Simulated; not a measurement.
## Single-point calculation of FeI$_{2}$ (part 2 of 3)

The same run, continued: FeI$_{2}$ (P-3m1, 6 atoms in the cell); DFT PBEsol+U+J, scalar-relativistic, plane waves, PAW, U = 3 eV, J = 0.5 eV on Fe atom 1 d; U = 3 eV, J = 0.5 eV on Fe atom 4 d, spin-polarised; cutoff 420 eV, 5×5×3 k-mesh, Gaussian smearing of 0.05 eV, collinear spins. The structure derives from an entry of the Crystallography Open Database. It belongs to a series of runs on one base structure; here: natural orbitals of the symmetric run, filled by rank.

Geometry of the input (Å; fractional positions):
```
4.0400  0.0000  0.0000
-4.0400  6.9975  0.0000
0.0000  0.0000  6.7500
Fe 0.0000  0.0000  0.0000
I  0.3333  0.3333  0.2500
I  0.6667  0.1667  0.7500
Fe 0.0000  0.5000  0.0000
I  0.3333  0.8333  0.2500
I  0.6667  0.6667  0.7500
```

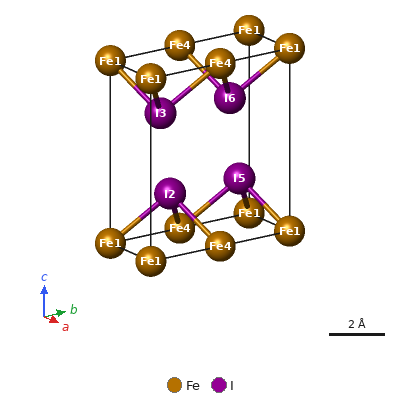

**Figure 1.** The structure (ball-and-stick view of the cell of the calculation, seen slightly off an axis; atoms are numbered from 1 in the order of the input).

**What the program printed, continued**
```
SCF iter   1: F=—  HF=-38633.072362 eV  |F-HF|=—  |Δ(HF+E_count)|=         —  Δρ=1.63e-1 (↑1.63e-1 ↓1.63e-1)  dr2=1.74e2  dr2_m=2.02e1  M=0.000 μB ∫|m|=2.631 μB  β_m=0.30  ethr=3.10e-3  ⟨swp⟩=7.4  Hψ=12871  notcnv=0  defer=68
preconditioner: auto → Kerker (q_TF=auto, 2.450 Å⁻¹)  [metal: Δε(μ)=0.000 eV  Ē_g=9.663 eV  σ=0.050 eV  W_gap=0.00  n_scr=46 (ndim 8)  ℏωp=17.8 eV  f_vac=0.065  D(μ)=6.16/eV (n_scr^D=42)]
spin=Collinear: Kerker preconditioning applied to the charge; magnetization (m = ρ↑ − ρ↓) channel mixes plain (no charge-response kernel on spin).
SCF iter   2: F=—  HF=-38628.925433 eV  |F-HF|=—  |Δ(HF+E_count)|=    4.15e0  Δρ=6.70e-2 (↑6.70e-2 ↓6.70e-2)  dr2=1.66e1  dr2_m=1.28e0  M=0.000 μB ∫|m|=7.631 μB  β_m=1.00  ethr=3.10e-3  ⟨swp⟩=4.1  Hψ=7629  notcnv=0  defer=378
preconditioner: auto → Resta (q_TF=auto, 2.450 Å⁻¹)  ε∞=4.6  [insulator: Δε(μ)=1.309 eV  Ē_g=9.369 eV  σ=0.050 eV  W_gap=1.00  n_scr=46 (ndim 8)  ℏωp=17.8 eV  f_vac=0.043  D(μ)=0.00/eV (n_scr^D=0)  ε∞_Penn≈4.6]
spin=Collinear: Resta preconditioning applied to the charge; magnetization (m = ρ↑ − ρ↓) channel mixes plain (no charge-response kernel on spin).
SCF iter   3: F=—  HF=-38625.637715 eV  |F-HF|=—  |Δ(HF+E_count)|=    3.29e0  Δρ=3.22e-2 (↑3.22e-2 ↓3.22e-2)  dr2=4.23e0  dr2_m=6.64e-2  M=0.000 μB ∫|m|=7.725 μB  β_m=1.00  ethr=3.10e-3  ⟨swp⟩=3.5  Hψ=6662  notcnv=0  defer=402
SCF iter   4: F=—  HF=-38624.951802 eV  |F-HF|=—  |Δ(HF+E_count)|=   6.86e-1  Δρ=8.98e-3 (↑8.98e-3 ↓8.98e-3)  dr2=1.82e-1  dr2_m=2.11e-2  M=0.000 μB ∫|m|=7.544 μB  β_m=0.30  ethr=3.10e-3  ⟨swp⟩=3.3  Hψ=6411  notcnv=0  defer=460
Mixer restart at iter 4: flushing history
spin-set hold released at iteration 4 (site moments contracting): the magnetisation degrees of freedom join the quasi-Newton model from the next iteration; the mixer history was flushed
SCF iter   5: F=—  HF=-38625.154611 eV  |F-HF|=—  |Δ(HF+E_count)|=   2.03e-1  Δρ=6.49e-3 (↑6.49e-3 ↓6.49e-3)  dr2=1.13e-1  dr2_m=1.24e-2  M=0.000 μB ∫|m|=7.575 μB  β_m=0.64  ethr=1.82e-4  ⟨swp⟩=2.9  Hψ=5496  notcnv=0  defer=452
SCF iter   6: F=—  HF=-38625.402377 eV  |F-HF|=—  |Δ(HF+E_count)|=   2.48e-1  Δρ=5.17e-3 (↑5.17e-3 ↓5.17e-3)  dr2=1.68e-1  dr2_m=2.72e-3  M=0.000 μB ∫|m|=7.505 μB  β_m=0.51  ethr=1.13e-4  ⟨swp⟩=3.0  Hψ=5616  notcnv=0  defer=452
SCF iter   7: F=—  HF=-38625.368709 eV  |F-HF|=—  |Δ(HF+E_count)|=   3.37e-2  Δρ=6.01e-4 (↑6.01e-4 ↓6.01e-4)  dr2=2.07e-3  dr2_m=1.42e-4  M=0.000 μB ∫|m|=7.571 μB  β_m=0.75  ethr=1.13e-4  ⟨swp⟩=3.1  Hψ=6330  notcnv=0  defer=438
SCF iter   8: F=—  HF=-38625.369759 eV  |F-HF|=—  |Δ(HF+E_count)|=   1.05e-3  Δρ=3.30e-4 (↑3.30e-4 ↓3.30e-4)  dr2=6.74e-4  dr2_m=8.78e-6  M=0.000 μB ∫|m|=7.567 μB  β_m=0.88  ethr=2.07e-6  ⟨swp⟩=2.0  Hψ=5182  notcnv=0  defer=438
SCF iter   9: F=—  HF=-38625.369851 eV  |F-HF|=—  |Δ(HF+E_count)|=   9.22e-5  Δρ=4.98e-5 (↑4.98e-5 ↓4.96e-5)  dr2=3.27e-5  dr2_m=5.97e-7  M=0.000 μB ∫|m|=7.570 μB  β_m=0.94  ethr=6.74e-7  ⟨swp⟩=2.0  Hψ=3546  notcnv=0  defer=438
SCF iter  10: F=—  HF=-38625.369958 eV  |F-HF|=—  |Δ(HF+E_count)|=   1.07e-4  Δρ=2.47e-5 (↑2.47e-5 ↓2.45e-5)  dr2=5.16e-6  dr2_m=6.53e-8  M=0.000 μB ∫|m|=7.571 μB  β_m=0.97  ethr=3.27e-8  ⟨swp⟩=3.0  Hψ=5228  notcnv=0  defer=438
SCF iter  11: F=—  HF=-38625.369964 eV  |F-HF|=—  |Δ(HF+E_count)|=   5.51e-6  Δρ=1.42e-5 (↑1.41e-5 ↓1.42e-5)  dr2=1.22e-6  dr2_m=1.02e-8  M=0.000 μB ∫|m|=7.571 μB  β_m=0.97  ethr=5.16e-9  ⟨swp⟩=2.0  Hψ=4313  notcnv=0  defer=438
Mixer restart at iter 11: flushing history
SCF iter  12: F=—  HF=-38625.370046 eV  |F-HF|=—  |Δ(HF+E_count)|=         —  Δρ=1.73e-5 (↑1.71e-5 ↓1.73e-5)  dr2=2.13e-6  dr2_m=2.24e-8  M=0.000 μB ∫|m|=7.571 μB  β_m=0.97  ethr=1.22e-9  ⟨swp⟩=2.6  Hψ=4507  notcnv=0  defer=438
SCF iter  13: F=—  HF=-38625.523413 eV  |F-HF|=—  |Δ(HF+E_count)|=   1.53e-1  Δρ=3.22e-3 (↑3.21e-3 ↓3.22e-3)  dr2=5.62e-2  dr2_m=8.73e-3  M=0.000 μB ∫|m|=7.491 μB  β_m=0.30  ethr=1.22e-9  ⟨swp⟩=6.1  Hψ=7821  notcnv=0  defer=438
SCF iter  14: F=—  HF=-38625.519335 eV  |F-HF|=—  |Δ(HF+E_count)|=   4.08e-3  Δρ=1.59e-3 (↑1.59e-3 ↓1.59e-3)  dr2=5.39e-3  dr2_m=3.42e-3  M=0.000 μB ∫|m|=7.515 μB  β_m=0.65  ethr=1.22e-9  ⟨swp⟩=5.1  Hψ=9764  notcnv=0  defer=438
SCF iter  15: F=—  HF=-38625.522101 eV  |F-HF|=—  |Δ(HF+E_count)|=   2.77e-3  Δρ=1.01e-3 (↑1.01e-3 ↓1.01e-3)  dr2=5.60e-3  dr2_m=7.00e-4  M=0.000 μB ∫|m|=7.509 μB  β_m=0.72  ethr=1.22e-9  ⟨swp⟩=4.0  Hψ=9568  notcnv=0  defer=438
SCF iter  16: F=—  HF=-38625.521538 eV  |F-HF|=—  |Δ(HF+E_count)|=   5.63e-4  Δρ=1.46e-4 (↑1.46e-4 ↓1.46e-4)  dr2=8.52e-5  dr2_m=4.59e-6  M=0.000 μB ∫|m|=7.521 μB  β_m=0.85  ethr=1.22e-9  ⟨swp⟩=4.8  Hψ=8890  notcnv=0  defer=438
SCF iter  17: F=—  HF=-38625.521542 eV  |F-HF|=—  |Δ(HF+E_count)|=   4.51e-6  Δρ=2.54e-5 (↑2.45e-5 ↓2.54e-5)  dr2=3.97e-6  dr2_m=2.52e-7  M=0.000 μB ∫|m|=7.520 μB  β_m=0.87  ethr=1.22e-9  ⟨swp⟩=3.5  Hψ=6485  notcnv=0  defer=438
SCF iter  18: F=—  HF=-38625.521542 eV  |F-HF|=—  |Δ(HF+E_count)|=   6.67e-8  Δρ=1.29e-5 (↑1.19e-5 ↓1.29e-5)  dr2=5.78e-7  dr2_m=9.46e-8  M=0.000 μB ∫|m|=7.520 μB  β_m=0.94  ethr=1.22e-9  ⟨swp⟩=2.1  Hψ=5088  notcnv=0  defer=438
SCF iter  19: F=—  HF=-38625.521543 eV  |F-HF|=—  |Δ(HF+E_count)|=   4.32e-7  Δρ=8.74e-6 (↑7.84e-6 ↓8.74e-6)  dr2=1.19e-7  dr2_m=5.37e-8  M=0.000 μB ∫|m|=7.520 μB  β_m=0.97  ethr=5.78e-10  ⟨swp⟩=2.0  Hψ=5070  notcnv=0  defer=438
SCF iter  20: F=—  HF=-38625.521543 eV  |F-HF|=—  |Δ(HF+E_count)|=   3.65e-7  Δρ=9.46e-6 (↑8.73e-6 ↓9.46e-6)  dr2=3.23e-7  dr2_m=3.85e-8  M=0.000 μB ∫|m|=7.520 μB  β_m=0.98  ethr=1.00e-10  ⟨swp⟩=19.0  Hψ=25837  notcnv=0
SCF iter  21: F=—  HF=-38625.521544 eV  |F-HF|=—  |Δ(HF+E_count)|=   4.17e-7  Δρ=1.19e-5 (↑1.19e-5 ↓1.17e-5)  dr2=7.21e-7  dr2_m=3.66e-8  M=0.000 μB ∫|m|=7.520 μB  β_m=0.89  ethr=1.19e-10  ⟨swp⟩=2.2  Hψ=5115  notcnv=0
SCF iter  22: F=—  HF=-38625.521544 eV  |F-HF|=—  |Δ(HF+E_count)|=   3.68e-7  Δρ=7.42e-6 (↑6.18e-6 ↓7.42e-6)  dr2=1.41e-7  dr2_m=3.34e-8  M=0.000 μB ∫|m|=7.520 μB  β_m=0.95  ethr=1.19e-10  ⟨swp⟩=2.1  Hψ=5093  notcnv=0
SCF iter  23: F=—  HF=-38625.521544 eV  |F-HF|=—  |Δ(HF+E_count)|=   4.64e-7  Δρ=7.54e-6 (↑7.12e-6 ↓7.54e-6)  dr2=2.11e-7  dr2_m=2.70e-8  M=0.000 μB ∫|m|=7.520 μB  β_m=0.88  ethr=1.00e-10  ⟨swp⟩=10.2  Hψ=19716  notcnv=0
SCF iter  24: F=—  HF=-38625.521545 eV  |F-HF|=—  |Δ(HF+E_count)|=   7.38e-7  Δρ=6.31e-6 (↑5.87e-6 ↓6.31e-6)  dr2=8.27e-8  dr2_m=2.20e-8  M=0.000 μB ∫|m|=7.520 μB  β_m=0.17  ethr=1.00e-10  ⟨swp⟩=7.6  Hψ=19419  notcnv=0
SCF iter  25: F=-38625.521545 eV  HF=-38625.521545 eV  |F-HF|=2.39e-8  |Δ(HF+E_count)|=   2.99e-7  Δρ=4.41e-6 (↑4.22e-6 ↓4.41e-6)  dr2=3.23e-8  dr2_m=1.37e-8  M=0.000 μB ∫|m|=7.520 μB  ethr=8.27e-11  ⟨swp⟩=9.4  Hψ=18309  notcnv=0
SCF 1 converged in 25 iterations: F = -38625.521545 eV  dr2 = 3.23e-8
  greatest PAW one-centre occupation: 1.005 electrons in one spin orbital (limit 2), on the Fe atom at site 3 (counted from 0), in its partial waves of l = 1
SCF converged after 25 iterations
Magnetization: 0.0000 μB (50.0000 up, 50.0000 down)
Absolute magnetization: 7.5185 μB (∫|ρ↑−ρ↓|, with the PAW one-centre terms)
Spin contamination: 3.9918 ħ² per cell (⟨S²⟩ above its minimum at these occupations)
Per-site moments (μB) at R_I (Å): [(3.534762795110564, 1.1875551159123798), (-0.003783078692985151, 1.18755511591238), (0.003783207672293381, 1.1875551157954498), (-3.5347626245205346, 1.1875551157954498), (0.003783207672293383, 1.1875551157954498), (-0.0037830786929852643, 1.1875551159123798)]
Free energy (F): -38625.521545 eV
Harris-Foulkes:  -38625.521545 eV  (|F-HF|=2.39e-8)
Internal energy: -38625.521545 eV  (E = F + TS)
E sigma→0 (E₀):  -38625.521545 eV
Fermi energy:    7.500174 eV
--- Per-component energies (eV) ---
  E_band       = -2258.023270
  E_kinetic    = 1433.906153
  E_local      = -14687.720040  (includes V_loc(G=0)·N_el)
  E_nonlocal   = 110.377918
  E_hartree    = 6990.895703
  E_xc         = -731.826439
  E_vxc        = -801.812483  (∫ρ·V_xc dr)
  E_hubbard    = 0.937605  (on-site DFT+U / exact-exchange correction)
  E_vhub       = -14.151437  (the Hubbard potential's part of the band-sum identity)
  E_paw        = -21628.097243  (= ΣΔE_a)
  E_vpaw       = -2280.425566  (= ΣTr[D̂ρ^β])
  E_aug_tail   = 0.001771  (compensation charges beyond the density's cutoff)
  E_ewald      = -10116.003944
  E_core_change = 2.006972  (= ΣΔE_core)
  E_smearing   = -0.000000  (= −TS)
  E_closure    = 0.000000  (closes the sum)
  Σ components = -38625.521545   (vs F -38625.521545, Δ=0.00e0)
--- DFT+U+J on-site energies (Liechtenstein; fll double counting; per corrected site; eV) ---
  site 0 (l=d): U=3.0000  J=0.5000  Tr N=6.4106  E_int=47.378853  E_dc=46.910049  E_U=0.468804
  site 3 (l=d): U=3.0000  J=0.5000  Tr N=6.4106  E_int=47.378842  E_dc=46.910041  E_U=0.468801
--- Specified on-site occupations, and those of the state reported ---
  electrons in the specified blocks: 11.8000 specified, 12.8213 found
  site 3 (l=d) ↑: largest change of an orbital's occupation 0.2333; electrons 1.0500 specified, 1.4254 found; spectral distance 0.2564
  site 0 (l=d) ↓: largest change of an orbital's occupation 0.2333; electrons 1.0500 specified, 1.4254 found; spectral distance 0.2564
  site 0 (l=d) ↑: largest change of an orbital's occupation 0.0284; electrons 4.8500 specified, 4.9852 found; spectral distance 0.0605
  site 3 (l=d) ↓: largest change of an orbital's occupation 0.0284; electrons 4.8500 specified, 4.9852 found; spectral distance 0.0605
--- Forces (eV/Å), atoms counted from 1 ---
  atom   1  Fe     0.00000000     0.00000000     0.00000000
  atom   2  I      0.00000000    -0.04959035    -0.59048702
  atom   3  I      0.00000000     0.04959115     0.59048625
  atom   4  Fe     0.00000000     0.00000000     0.00000000
  atom   5  I      0.00000000    -0.04959115    -0.59048625
  atom   6  I      0.00000000     0.04959035     0.59048702
  max |Σ_I F_I| component: 6.94e-18 eV/Å
--- Stress (GPa, compression-positive) ---
       -1.028881       0.000000       0.000000
        0.000000      -2.422420      -0.371158
        0.000000      -0.371004      -2.717831
  P = ⅓ Tr σ = -2.0564 GPa (-20.564 kbar)
--- Band table (eV; the first three rows and the last of 48) ---
  k-point 0 ↑: bands = ["-81.9268", "-77.9923", "-49.0377", "-47.6308", "-47.6282", "-44.6238", "-44.0587", "-44.0550", "-37.4118", "-37.4113", "-37.4087", "-37.4083", "-37.4039", "-37.4037", "-37.4027", "-37.4025", "-37.4006", "-37.4004", "-37.3987", "-37.3987", "-37.3875", "-37.3873", "-37.3859", "-37.3854", "-37.3818", "-37.3818", "-37.3795", "-37.3791", "-5.9560", "-5.1531", "-5.0940", "-4.9351", "1.7519", "2.0385", "2.2490", "2.4151", "2.7176", "3.0089", "3.3978", "4.2812", "4.3157", "4.8956", "5.0961", "5.7602", "6.0225", "6.4020", "6.4799", "6.4888", "6.5269", "6.7031", "8.4039", "8.6596", "8.7686", "10.0306", "10.0814", "10.5860", "11.3769", "11.8630", "12.5797", "13.4593", "13.6067", "13.8306", "14.5474", "15.1650", "16.2128"]
  k-point 1 ↑: bands = ["-81.9267", "-77.9923", "-49.0377", "-47.6308", "-47.6282", "-44.6238", "-44.0587", "-44.0550", "-37.4117", "-37.4114", "-37.4086", "-37.4084", "-37.4039", "-37.4037", "-37.4027", "-37.4025", "-37.4006", "-37.4005", "-37.3989", "-37.3985", "-37.3875", "-37.3873", "-37.3859", "-37.3854", "-37.3818", "-37.3818", "-37.3795", "-37.3791", "-5.8145", "-5.3452", "-5.0534", "-4.9726", "1.8362", "2.1135", "2.2461", "2.4236", "2.7152", "3.0138", "3.3575", "4.3254", "4.8352", "5.1087", "5.2281", "5.2558", "5.6756", "6.0075", "6.3514", "6.4057", "6.6474", "6.6997", "8.5042", "8.7037", "8.7378", "9.9418", "10.0267", "11.2952", "11.5552", "11.7604", "12.6337", "13.4208", "13.4498", "13.4869", "14.3720", "14.7597", "15.5039"]
  k-point 2 ↑: bands = ["-81.9267", "-77.9923", "-49.0377", "-47.6308", "-47.6282", "-44.6238", "-44.0587", "-44.0550", "-37.4118", "-37.4113", "-37.4087", "-37.4083", "-37.4038", "-37.4036", "-37.4028", "-37.4025", "-37.4006", "-37.4004", "-37.3987", "-37.3987", "-37.3875", "-37.3873", "-37.3859", "-37.3854", "-37.3818", "-37.3818", "-37.3795", "-37.3791", "-5.8937", "-5.2252", "-5.1241", "-4.9216", "1.8186", "2.0563", "2.2495", "2.5131", "2.7157", "3.0220", "3.5478", "4.1440", "4.3146", "4.9863", "5.1679", "5.7620", "5.8350", "6.0767", "6.2804", "6.2991", "6.4893", "6.8259", "8.3719", "8.7053", "8.7682", "10.0226", "10.3602", "10.8977", "11.8283", "12.0160", "12.7125", "13.1231", "13.5872", "13.9877", "14.4377", "15.3071", "15.3995"]
  k-point 23 ↓: bands = ["-81.9268", "-77.9923", "-49.0376", "-47.6312", "-47.6281", "-44.6238", "-44.0593", "-44.0550", "-37.4113", "-37.4111", "-37.4082", "-37.4080", "-37.4038", "-37.4037", "-37.4031", "-37.4030", "-37.4005", "-37.4003", "-37.3989", "-37.3986", "-37.3877", "-37.3874", "-37.3851", "-37.3847", "-37.3822", "-37.3819", "-37.3787", "-37.3783", "-5.2612", "-5.0271", "-4.9689", "-4.9136", "1.9429", "2.0111", "2.1401", "2.6850", "2.8524", "3.0932", "3.5451", "3.6714", "4.0161", "4.2046", "4.5471", "4.7781", "4.8845", "5.2505", "5.4118", "6.1195", "6.2110", "6.4391", "8.2114", "8.6854", "8.7319", "10.0345", "10.7565", "11.4018", "12.3757", "12.4548", "12.8301", "13.4421", "13.9262", "14.1611", "14.2538", "14.7610", "14.9106"]
Occupation matrices written to [file]
--- Löwdin populations: 6 sites ---
  site symbol       q [e]    m [muB]
     0     Fe     15.0843     3.5726
     1      I     17.3504    -0.0119
     2      I     17.3504     0.0119
     3     Fe     15.0843    -3.5726
     4      I     17.3504     0.0119
     5      I     17.3504    -0.0119
  spilling = 0.004299 (of n_electrons = 100.000000)
--- Occupation matrices: 2 shells (run DFT+U table (all-electron-ortho-atomic); ε = 2.00e-2, under-converged) ---
  Fe0 d_3D: site group D3d (-3m); on the run's cell C2h (2/m)
  Fe0 d_3D up     Tr n = 4.9852  λ = 0.995 0.996 0.997 0.998 0.998  [5× z2 0.20 (T2g 0.60) Eg(0.80)/Ag(0.60)]
  Fe0 d_3D dn     Tr n = 1.4254  λ = 0.032 0.035 0.124 0.253 0.981  [2× z2 0.43 (T2g 0.99) Eg(0.57)/Ag(0.50) | xz 0.81 (Eg 0.97) Eg(1.00)/Bg(1.00) | yz 0.73 (Eg 0.99) Eg(1.00)/Ag(1.00) | x2-y2 0.61 (T2g 1.00) Eg(0.86)/Ag(1.00)]
  specified occupation → Fe0 d_3D up: matrix, ‖Δ‖_F = 0.0605, Tr Δ = -0.1352, displaced = 0.0676, d_λ = 0.0605; orbital distance = 0.0000
  specified occupation → Fe0 d_3D dn: matrix, ‖Δ‖_F = 0.2565, Tr Δ = -0.3754, displaced = 0.1877, d_λ = 0.2564; orbital distance = 0.0053
  Fe3 d_3D: site group D3d (-3m); on the run's cell C2h (2/m)
  Fe3 d_3D up     Tr n = 1.4254  λ = 0.032 0.035 0.124 0.253 0.981  [2× z2 0.43 (T2g 0.99) Eg(0.57)/Ag(0.50) | xz 0.81 (Eg 0.97) Eg(1.00)/Bg(1.00) | yz 0.73 (Eg 0.99) Eg(1.00)/Ag(1.00) | x2-y2 0.61 (T2g 1.00) Eg(0.86)/Ag(1.00)]
  Fe3 d_3D dn     Tr n = 4.9852  λ = 0.995 0.996 0.997 0.998 0.998  [5× z2 0.20 (T2g 0.60) Eg(0.80)/Ag(0.60)]
  specified occupation → Fe3 d_3D up: matrix, ‖Δ‖_F = 0.2565, Tr Δ = -0.3754, displaced = 0.1877, d_λ = 0.2564; orbital distance = 0.0053
  specified occupation → Fe3 d_3D dn: matrix, ‖Δ‖_F = 0.0605, Tr Δ = -0.1352, displaced = 0.0676, d_λ = 0.0605; orbital distance = 0.0000
  Tr n, λ and their labels are of the run-group-symmetrised matrices; stabiliser: 8 of 16 elements of G0×{1,Θ} (closed), max defect 8.7e-5 at τ = 4.5e-3
```

Timing: the run behind this (6 atoms in its input) took 66 s (wall time) on 4 threads of Arm Neoverse N1, with a peak memory of 0.98 GiB. Launch command: `dft run input.yaml --threads 4 --pin off --max-ram 6144MiB --backend cpu --events-out ev --progress --plain --runs-dir out`. The host was shared with other jobs. The program was a development build.
